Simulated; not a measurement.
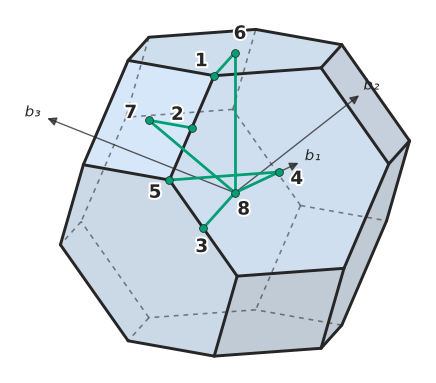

For CoO, the input geometry of an electronic-structure calculation (not necessarily at equilibrium): the first Brillouin zone of a rhombohedral lattice (hR; extended symbol hR1) is drawn with its special points numbered. Geometry calculated from the standardised cell; symmetry tolerance 0.002 Å.

a = 3.204 Å, b = 3.204 Å, c = 7.699 Å, α = 90.00°, β = 90.00°, γ = 120.00°.

Labels and path follow the convention of Hinuma et al. (2017), as computed by seekpath; the arrows show the directions of the reciprocal primitive vectors b₁, b₂, b₃, in which coordinates are given.

Question: Give the label and coordinates of each numbered point.

Answer:
| no. | label | coordinates |
| --- | --- | --- |
| 1 | H₂ | (0.747, 0.253, 1/2) |
| 2 | S₂ | (0.623, 0, 0.377) |
| 3 | S₀ | (0.377, −0.377, 0) |
| 4 | L | (1/2, 0, 0) |
| 5 | H₀ | (1/2, −0.253, 0.253) |
| 6 | T | (1/2, 1/2, 1/2) |
| 7 | F | (1/2, 0, 1/2) |
| 8 | Γ | (0, 0, 0) |

Run time: a run of the r2SCAN single point behind this (4 atoms in its input) took 2.8 min of wall time on one thread of Arm Neoverse V2, with a peak memory of 0.87 GiB. The host was shared with other jobs. The program was a development build.
